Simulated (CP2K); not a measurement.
## Energy of In$_{2}$Pt along an even scaling of the cell

System: In$_{2}$Pt (3 atoms in the cell).
Method: Kohn-Sham DFT of a periodic cell, PBEsol, GTH-PBE with UZH-TZVP basis, no spin polarisation (CP2K 2026.2).

The 6 runs differ only in the geometry, by an even scaling of the cell at fixed fractional positions. The structure derives from an entry of the Crystallography Open Database.

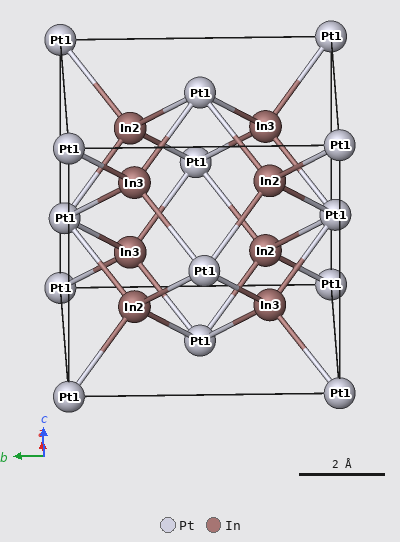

Figure 1. The structure of run 4 (ball-and-stick view of the cell 4 times as large as that of the calculation, set on its symmetry axes, seen at an oblique angle; atoms are numbered from 1 in the order of the input). An atom can appear more than once, as a periodic image.

**Input of run 4**
```
&GLOBAL
  PROJECT in2pt_eos
  RUN_TYPE ENERGY_FORCE
  PRINT_LEVEL LOW
&END GLOBAL
&FORCE_EVAL
  METHOD QS
  STRESS_TENSOR ANALYTICAL
  &DFT
    BASIS_SET_FILE_NAME BASIS_MOLOPT_UZH
    POTENTIAL_FILE_NAME POTENTIAL_UZH
    WFN_RESTART_FILE_NAME previous-RESTART.kp
    &MGRID
      CUTOFF 450
      REL_CUTOFF 60
      NGRIDS 5
    &END MGRID
    &QS
      METHOD GPW
      EPS_DEFAULT 1.0E-9
    &END QS
    &KPOINTS
      SCHEME MONKHORST-PACK 7 7 7
      GAMMA_CENTERED T
      SYMMETRY T
      SYMMETRY_BACKEND SPGLIB
    &END KPOINTS
    &SCF
      SCF_GUESS RESTART
      EPS_SCF 1.0E-6
      MAX_SCF 100
      ADDED_MOS 15
      CHOLESKY OFF
      EPS_EIGVAL 1.0E-7
      &DIAGONALIZATION ON
        ALGORITHM STANDARD
      &END DIAGONALIZATION
      &MIXING ON
        METHOD BROYDEN_MIXING
        ALPHA 0.4
        BETA 1.5
        NBUFFER 8
      &END MIXING
      &SMEAR ON
        METHOD FERMI_DIRAC
        ELECTRONIC_TEMPERATURE [K] 580.226
      &END SMEAR
    &END SCF
    &XC
      &XC_FUNCTIONAL
        &GGA_X_PBE_SOL
        &END GGA_X_PBE_SOL
        &GGA_C_PBE_SOL
        &END GGA_C_PBE_SOL
      &END XC_FUNCTIONAL
    &END XC
    &PRINT
      &KPOINTS ON
      &END KPOINTS
      &MULLIKEN ON
      &END MULLIKEN
      &MO ON
        ENERGIES T
        OCCUPATION_NUMBERS T
        &EACH
          QS_SCF 0
        &END EACH
        ADD_LAST NUMERIC
      &END MO
    &END PRINT
  &END DFT
  &SUBSYS
    &CELL
      A 4.5298299310 0.0000000000 0.0000000000
      B 2.2649149655 3.9229477951 0.0000000000
      C 2.2649149655 1.3076492651 3.6985906508
      PERIODIC XYZ
    &END CELL
    &COORD
      SCALED
      Pt  0.0000000000 0.0000000000 0.0000000000
      In  0.7500000000 0.7500000000 0.7500000000
      In  0.2500000000 0.2500000000 0.2500000000
    &END COORD
    &KIND Pt
      BASIS_SET TZVP-MOLOPT-PBE-GTH-q18
      POTENTIAL GTH-PBE-q18
    &END KIND
    &KIND In
      BASIS_SET TZVP-MOLOPT-PBE-GTH-q13
      POTENTIAL GTH-PBE-q13
    &END KIND
    &PRINT
      &ATOMIC_COORDINATES ON
      &END ATOMIC_COORDINATES
      &CELL ON
      &END CELL
      &SYMMETRY ON
      &END SYMMETRY
    &END PRINT
  &END SUBSYS
  &PRINT
    &FORCES ON
    &END FORCES
    &STRESS_TENSOR ON
    &END STRESS_TENSOR
  &END PRINT
&END FORCE_EVAL
```

Command:
```bash
OMP_NUM_THREADS=1 cp2k.psmp -i in2pt_eos.inp -o in2pt_eos.out
```

Lattice vectors (Å) and fractional positions of run 4:
```
   4.529830    0.000000    0.000000
   2.264915    3.922948    0.000000
   2.264915    1.307649    3.698591
Pt  0.000000  0.000000  0.000000
In  0.750000  0.750000  0.750000
In  0.250000  0.250000  0.250000
```

Run 3 differs from it as follows:
```diff
-      A 4.5298299310 0.0000000000 0.0000000000
-      B 2.2649149655 3.9229477951 0.0000000000
-      C 2.2649149655 1.3076492651 3.6985906508
+      A 4.4698251183 0.0000000000 0.0000000000
+      B 2.2349125591 3.8709821029 0.0000000000
+      C 2.2349125591 1.2903273677 3.6495969264
```

**Results, with one run withheld**

| run | volume per atom (Å³) | free energy per atom, from the lowest run given (meV) | pressure (GPa) |
| --- | --- | --- | --- |
| 1 | 20.190 | 46.02 | 10.10 |
| 2 | 20.620 | 23.31 | 6.90 |
| 3 | 21.049 | ? | ? |
| 4 | 21.908 | 0.00 | −0.65 |
| 5 | 22.338 | 4.41 | −2.61 |
| 6 | 22.767 | 13.76 | −4.33 |

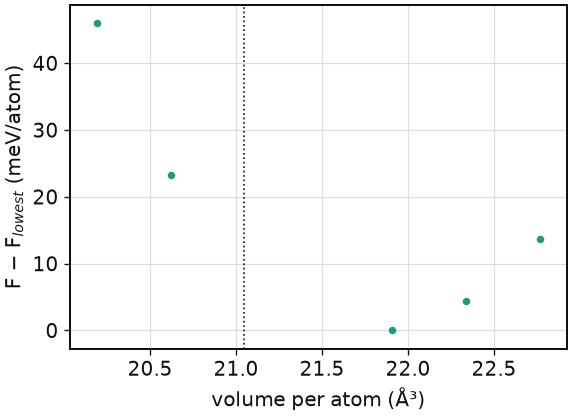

Figure 2. Free energy per atom of the runs given; the dotted line marks run 3.

What should run 3 give?

A cubic polynomial in V^(−2/3) (the Birch–Murnaghan form), fitted to the 5 runs given, misses them by under 0.01 meV per atom. With x = V^(−2/3) − 0.12923 Å⁻², it reads F = 0.76502 + 2055.6 x + 1.0333e+06 x² + 4.5754e+06 x³ (meV per atom). At run 3 it gives 8.70 meV per atom, and the run itself gives 8.67. The slope of the fit gives a pressure −dF/dV of 4.08 GPa there, and the run prints 4.07 GPa. The fit has its minimum at 21.778 Å³ per atom, where V d²F/dV² gives 110 GPa: the bulk modulus at this level, since symmetry fixes the shape and the positions.

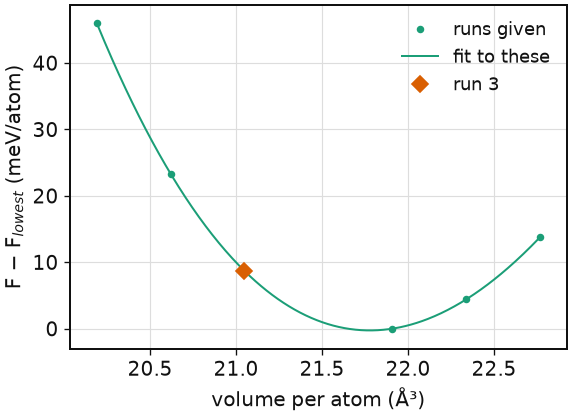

Figure 3. The fit and the withheld run.

**Some lines of the output (run 3)**
```
[...]
 CELL| Volume [angstrom^3]:                                            63.147563
 CELL_REF| Volume [angstrom^3]:                                        63.147563
                        Smear method:                                FERMI_DIRAC
  Step     Update method      Time    Convergence         Total energy    Change
  Fermi energy:                                                 0.34290443897566
  Total energy:                                              -232.59516274524185
  Total energy (extrapolated to T->0):                       -232.59490425710936
 MO| E(Fermi):            0.342904 a.u.          9.330904 eV
 MO| Band gap:            0.033387 a.u.          0.908515 eV
 MO| Band gap:            0.053275 a.u.          1.449695 eV
```

Notes: Spin–orbit coupling is left out, which matters for Pt.

Run times: 6 timed runs behind this (PBEsol single point; inputs of 3 atoms) took 1.9 to 2.2 min of wall time each (median 2 min), on one thread of Intel Xeon Platinum 8488C (Sapphire Rapids). The hosts were shared with other jobs, which can slow a run.
